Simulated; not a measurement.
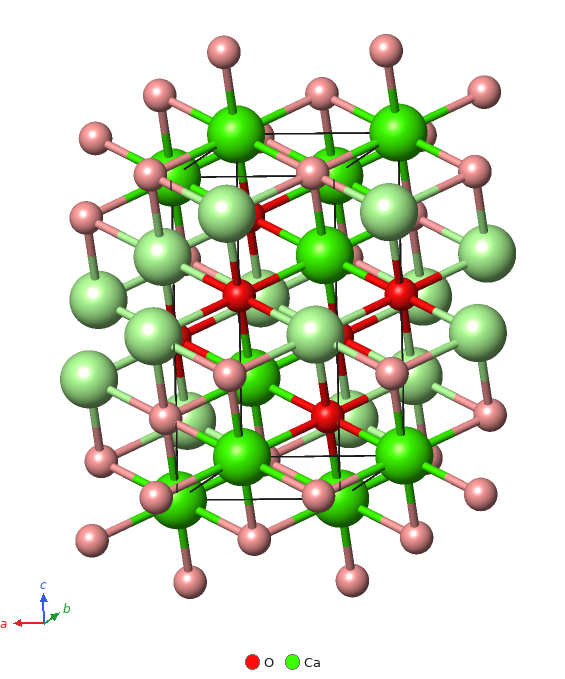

An orthographic ball-and-stick view of the structure, from a general direction. The lines enclose the drawn cell (a repeat of the simulation cell); boundary atoms appear with their images. Bonds that leave the box are completed with the atoms at their other ends, in fainter colours.

The box has a = 3.787 Å, b = 3.507 Å, c = 7.923 Å, α = 90.09°, β = 89.01°, γ = 117.11°.

A stick is drawn for Ca–O up to 3.11 Å (cut-off distances).

The composition is CaO.

### Give the coordination environment of O.

Each O has six Ca in a distorted octahedral arrangement at about 2.5 to 2.6 Å.

### What lies around Ca?

Each Ca has six O in a distorted octahedral arrangement at about 2.5 to 2.6 Å.

### Describe the bonded network.

The bonds build a three-dimensional framework.

It derives from a structure listed in the Materials Project. Earlier steps of the study may have refined or changed the cell and positions. It was run through an electronic-structure code as a DFT input.

At this level of theory the cell isn't at rest (stretched, at -8 GPa), so its distances can differ from those at equilibrium, the more so the softer the solid.

Timing: the PBE single point behind this (2 atoms in its input) took 9.9 s of wall time on one thread (processor not recorded). Launch command: `dft run input.yaml --threads 1 --pin off --max-ram 1331MiB --backend cpu --events-out ev --progress --plain --runs-dir out`. The program was a development build.
